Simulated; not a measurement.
A series of calculations on BPd2

### Relaxation

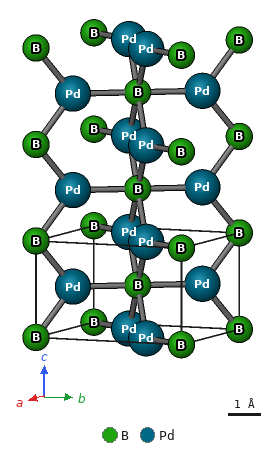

A crystal of BPd2 (set up in Pnnm), before the relaxation. Style: ball-and-stick. Shown: the cell of the calculation, repeated 1 × 1 × 3 with one cell outlined, slightly off an axis.

Case: relaxed at 3 GPa.

Computed with DFT r2SCAN, scalar-relativistic, plane waves, PAW.

Input file:
```yaml
crystal:
  lattice:
    - [4.6632702252, 0.0, 0.0]
    - [0.0, 5.0903130317, 0.0]
    - [0.0, 0.0, 3.117685643]
  atoms:
    - { symbol: B, position: [0.0, 0.0, 0.0] }
    - { symbol: B, position: [0.5, 0.5, 0.5] }
    - { symbol: Pd, position: [0.2550406085, 0.3437342713, 0.0] }
    - { symbol: Pd, position: [0.7449593915, 0.6562657287, 0.0] }
    - { symbol: Pd, position: [0.7550406085, 0.1562657287, 0.5] }
    - { symbol: Pd, position: [0.2449593915, 0.8437342713, 0.5] }
basis:
  ecutwfc: 500
kpoints:
  mp_grid: { grid: [8, 8, 12] }
hamiltonian:
  xc: r2scan
scf:
  occupations: { method: gaussian, width: 0.1 }
output:
  forces: true
  stress: true
  eigenvalues: true
relax:
  adjacent_minimum: "off"
  f_tol: 0.008
  max_steps: 50
  cell: { stress_tol: 0.08, p_target: 3.0 }
```

Run as
```bash
dft run input.yaml --threads 1 --pin off --max-ram 2560MiB --backend cpu --events-out ev --progress --plain --runs-dir out
```

Q: Where does the relaxation end?

A: The energy falls by 28.0 meV per cell of the calculation in 3 accepted moves (4 points after the start). With the target pressure of 3 GPa, the enthalpy E + pV changes by −10.5 meV per cell of the calculation. The largest force component goes from 0.11 to 0.0025 eV/Å. Pressure: 6.06 GPa at the start and 3.02 GPa at the end. At 1 point the geometry stayed and the basis and grid were re-selected for the new cell (energy shift of 1.4 meV per cell of the calculation at most each time). The largest moves relative to the cell, 0.009 Å, are those of Pd3, Pd4, Pd5 and Pd6. Pd4 goes along [3 −1 0]. B stays in place. The drawn cell changes as follows: a 4.663 → 4.679 Å (+0.3 %), b 5.090 → 5.120 Å (+0.6 %), c 3.118 → 3.128 Å (+0.3 %); the volume changes by +1.3 %. Among the contacts that change: B1–Pd5 2.090 → 2.101 Å, B1–Pd3 2.116 → 2.124 Å. The space group stays Pnnm (No. 58). Cost: 6 min on 1 thread of Arm Neoverse V1, with other jobs on the host, peak memory 0.88 GiB.

Step by step:

```json
{"step": "0", "E − E(0), meV/atom": "0.00", "largest force component, eV/Å": "0.1093", "pressure, GPa": "6.06", "volume, Å³/atom": "12.334", "note": ""}
{"step": "1", "E − E(0), meV/atom": "-4.67", "largest force component, eV/Å": "0.0351", "pressure, GPa": "2.86", "volume, Å³/atom": "12.509", "note": ""}
{"step": "2", "E − E(0), meV/atom": "-4.52", "largest force component, eV/Å": "0.0162", "pressure, GPa": "2.99", "volume, Å³/atom": "12.495", "note": ""}
{"step": "3", "E − E(0), meV/atom": "-4.44", "largest force component, eV/Å": "0.0026", "pressure, GPa": "3.01", "volume, Å³/atom": "12.490", "note": ""}
{"step": "4", "E − E(0), meV/atom": "-4.67", "largest force component, eV/Å": "0.0025", "pressure, GPa": "3.02", "volume, Å³/atom": "12.490", "note": "same geometry, new basis"}
```

### Relaxation

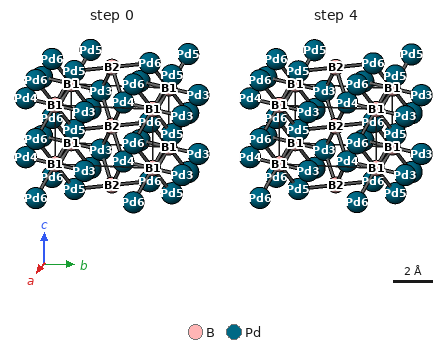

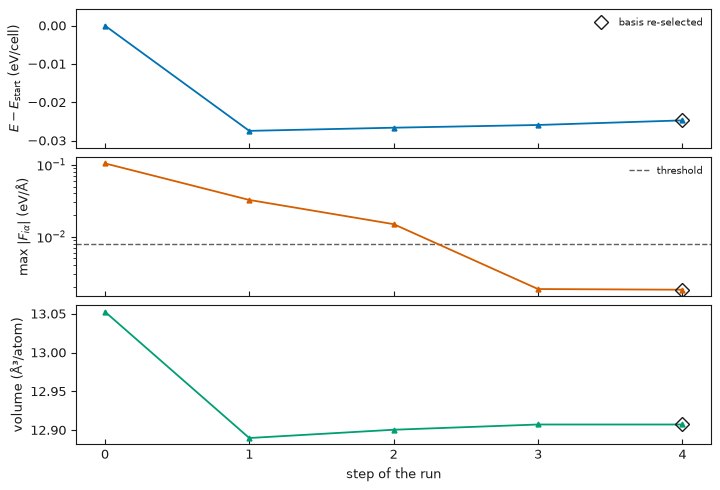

First and last geometry of a relaxation of a crystal of BPd₂ (set up in Pnnm), with the history of the run. The picture is a ball-and-stick view of the cell of the calculation, seen from a free direction.

Case: relaxed at -3 GPa.

All numbers below come from DFT r2SCAN, scalar-relativistic, plane waves, PAW. Settings: plane-wave cutoff 500 eV; k-point mesh 8 × 8 × 12; occupations gaussian; smearing width 0.1 eV; target pressure -3 GPa; no spin polarisation; cell and atoms relaxed; force threshold 0.008 eV/Å; at most 50 steps.

Question: What do the curves and the structures tell?

Answer: It converged. The largest moves relative to the cell, 0.011 Å, are those of Pd3, Pd4, Pd5 and Pd6. Pd5 goes along [3 1 0]. B stays in place. Cell: a 4.752 → 4.741 Å (−0.2 %), b 5.187 → 5.160 Å (−0.5 %), c 3.177 → 3.166 Å (−0.4 %). Volume −1.1 %. Some distances before and after: B1–Pd5 2.130 → 2.118 Å, B1–Pd3 2.156 → 2.149 Å. The space group stays Pnnm (No. 58). After 3 accepted moves (4 points after the start) the energy has fallen by 24.7 meV per cell of the calculation. With the target pressure of -3 GPa, the enthalpy E + pV changes by −8.4 meV per cell of the calculation. The largest force component goes from 0.1 to 0.0018 eV/Å. The pressure goes from −5.31 to −3.01 GPa. The SCF was repeated once at an unchanged geometry on a basis and grid sized afresh for the cell, which shifted the energy by 1.2 meV per cell of the calculation at most. Cost: 6.1 min on 1 thread of Arm Neoverse V1, on a shared host, peak memory 0.9 GiB.

```csv
step,"E − E(0), meV/atom","largest force component, eV/Å","pressure, GPa","volume, Å³/atom",note
0,0.00,0.1049,-5.31,13.053,
1,-4.58,0.0325,-2.93,12.890,
2,-4.44,0.0150,-2.98,12.900,
3,-4.32,0.0019,-3.00,12.907,
4,-4.12,0.0018,-3.01,12.907,"same geometry, new basis"
```

### Series

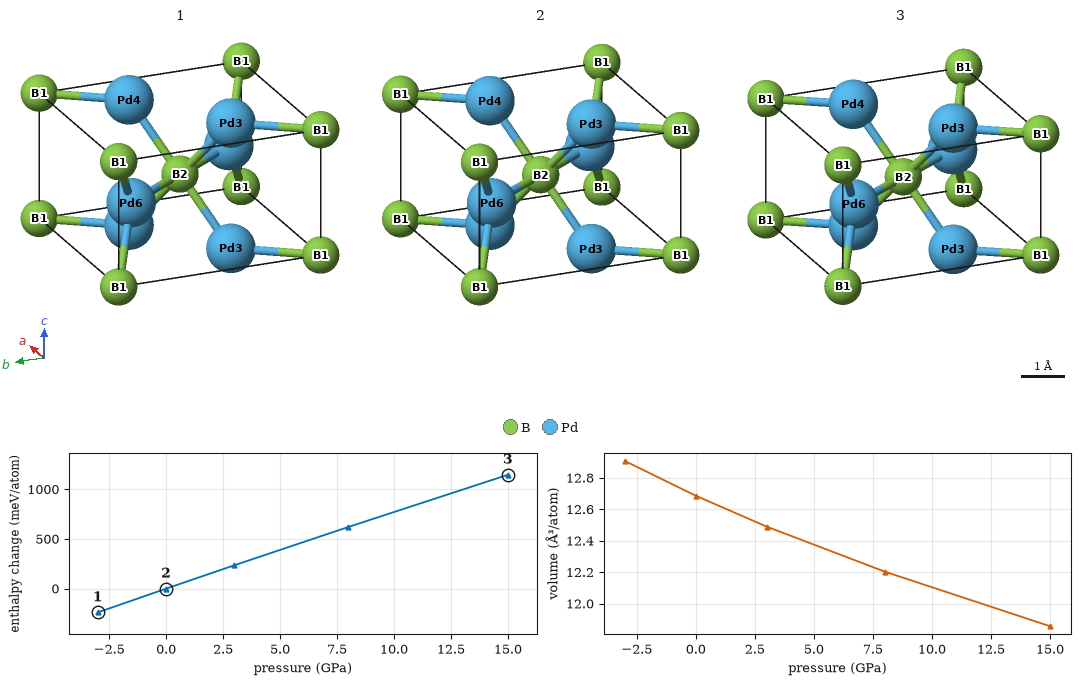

Members of a series of calculations on solid BPd2 (set up in Pnnm), marked on the first curve. A ball-and-stick model of the cell of the calculation, seen from a free direction.

The calculation used an electronic-structure code, DFT r2SCAN, scalar-relativistic, plane waves, PAW. (plane-wave cutoff 500 eV; k-point mesh 8 × 8 × 12; occupations gaussian; smearing width 0.1 eV; no spin polarisation)

**Describe the series.**

The structure is relaxed at several pressures. 1 (pressure −3.0 GPa): enthalpy change −240 meV/atom, volume 12.91 Å³ per atom. 2 (pressure 0.0 GPa): enthalpy change 0.0 meV/atom, volume 12.69 Å³ per atom. 3 (pressure 15.0 GPa): enthalpy change 1146 meV/atom, volume 11.86 Å³ per atom. The rest compares 1 with 3. The drawn cell changes as follows: a 4.741 → 4.596 Å (−3.1 %), b 5.160 → 5.052 Å (−2.1 %), c 3.166 → 3.064 Å (−3.2 %); the volume changes by −8.1 %. Among the bonded contacts that change: B–Pd 2.149 → 2.085 Å, B–Pd 2.118 → 2.073 Å.
